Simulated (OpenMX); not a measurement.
# PbSe: 7 runs along one coordinate

System: PbSe (2 atoms in the cell).
Method: Kohn-Sham DFT of a periodic cell, PBE, OpenMX 2013 PBE set, no spin polarisation (OpenMX 3.8.5).

The 7 runs differ only in the geometry, by an even scaling of the cell at fixed fractional positions. The structure derives from an entry of the Crystallography Open Database.

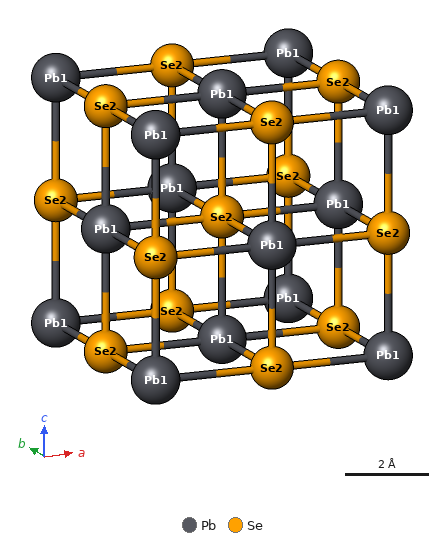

Figure 1. The structure of run 4 (ball-and-stick view of the cell 4 times as large as that of the calculation, set on its symmetry axes, seen slightly off an axis; atoms are numbered from 1 in the order of the input). An atom can appear more than once, as a periodic image.

## Input of run 4
```
System.CurrrentDirectory             ./
System.Name                          PbSe
DATA.PATH                            ./DFT_DATA13
level.of.stdout                      1
level.of.fileout                     1
Species.Number                       2
<Definition.of.Atomic.Species
  Pb  Pb8.0-s3p2d2f1         Pb_PBE13
  Se  Se7.0-s3p2d2           Se_PBE13
Definition.of.Atomic.Species>

Atoms.Number                         2
Atoms.SpeciesAndCoordinates.Unit     FRAC
<Atoms.SpeciesAndCoordinates
    1  Pb    0.0000000000    0.0000000000    0.0000000000   7.000  7.000
    2  Se    0.5000000000    0.5000000000    0.5000000000   3.000  3.000
Atoms.SpeciesAndCoordinates>

Atoms.UnitVectors.Unit               Ang
<Atoms.UnitVectors
     0.0000000000    3.0606500000    3.0606500000
     3.0606500000    0.0000000000    3.0606500000
     3.0606500000    3.0606500000    0.0000000000
Atoms.UnitVectors>

scf.XcType                           GGA-PBE
scf.SpinPolarization                 off
scf.ElectronicTemperature            580.226
scf.energycutoff                     500.0
scf.maxIter                          100
scf.EigenvalueSolver                 band
scf.Kgrid                            9 9 9
scf.Mixing.Type                      rmm-diisk
scf.Init.Mixing.Weight               0.05
scf.Min.Mixing.Weight                0.001
scf.Max.Mixing.Weight                0.3
scf.Mixing.History                   25
scf.Mixing.StartPulay                8
scf.criterion                        1.0e-8
scf.stress.tensor                    on
MD.Type                              nomd
```

Command:
```bash
openmx PbSe.dat -nt 1 > PbSe.std
```

Lattice vectors (Å) and fractional positions of run 4:
```
   0.000000    3.060650    3.060650
   3.060650    0.000000    3.060650
   3.060650    3.060650    0.000000
Pb  0.000000  0.000000  0.000000
Se  0.500000  0.500000  0.500000
```

Run 3 has the same physical settings and fractional positions; its lattice vectors (Å) are:
```
   0.000000    3.040108    3.040108
   3.040108    0.000000    3.040108
   3.040108    3.040108    0.000000
```

## Results, with one run withheld

```tsv
run	volume per atom (Å³)	free energy per atom, from the lowest run given (meV)	gap on the mesh (eV)
1	26.951	64.86	0.65
2	27.524	42.78	0.67
3	28.097	?	?
4	28.671	13.48	0.71
5	29.244	5.35	0.73
6	29.818	0.98	0.76
7	30.391	0.00	0.78
```

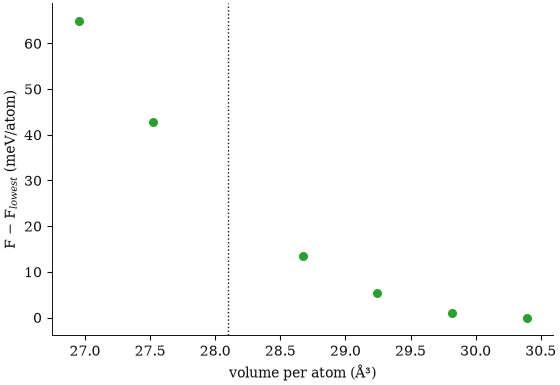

Figure 2. Free energy per atom of the runs given; the dotted line marks run 3.

Estimate the energy of run 3 from the others.

A cubic polynomial in V^(−2/3) (the Birch–Murnaghan form), fitted to the 6 runs given, misses them by at most 0.01 meV per atom. With x = V^(−2/3) − 0.10662 Å⁻², it reads F = 12.57 + 6890.5 x + 9.4629e+05 x² + 1.725e+06 x³ (meV per atom). At run 3 it gives 25.82 meV per atom, and the run itself gives 25.80. The fit has its minimum at 30.277 Å³ per atom, where V d²F/dV² gives 46.2 GPa: the bulk modulus at this level, since symmetry fixes the shape and the positions. The gap on the mesh goes, without turning, from 0.65 eV in run 1 to 0.78 eV in run 7; run 3 has 0.69 eV. These are gaps of this functional on this mesh, which can miss the band edges; they aren't the measured gap.

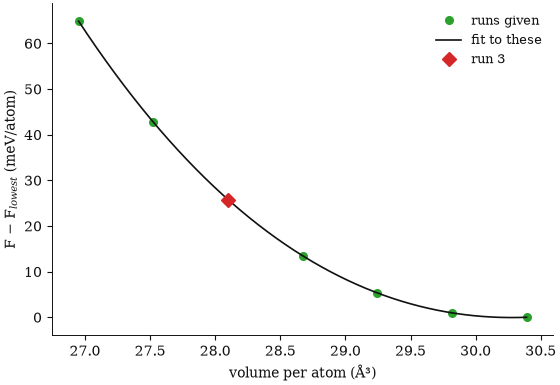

Figure 3. The fit and the withheld run.

## Some lines of the output (run 3)
```
[...]
  Cell_Volume =    379.222052983087 (Bohr^3)
        Total energy (Hartree) at MD = 1
   kloop=0
   kloop=1
   kloop=364
```

Notes: Points of doubt noted for this run: few d functions beyond semicore. Spin–orbit coupling is left out, which matters for Pb. With a small basis of atomic orbitals these values can differ much from converged plane-wave results.

Run times: 7 timed runs behind this (PBE single point; inputs of 2 atoms) took 89 s to 1.7 min of wall time each (median 96 s), on one thread of Arm Neoverse V2. The hosts were shared with other jobs.
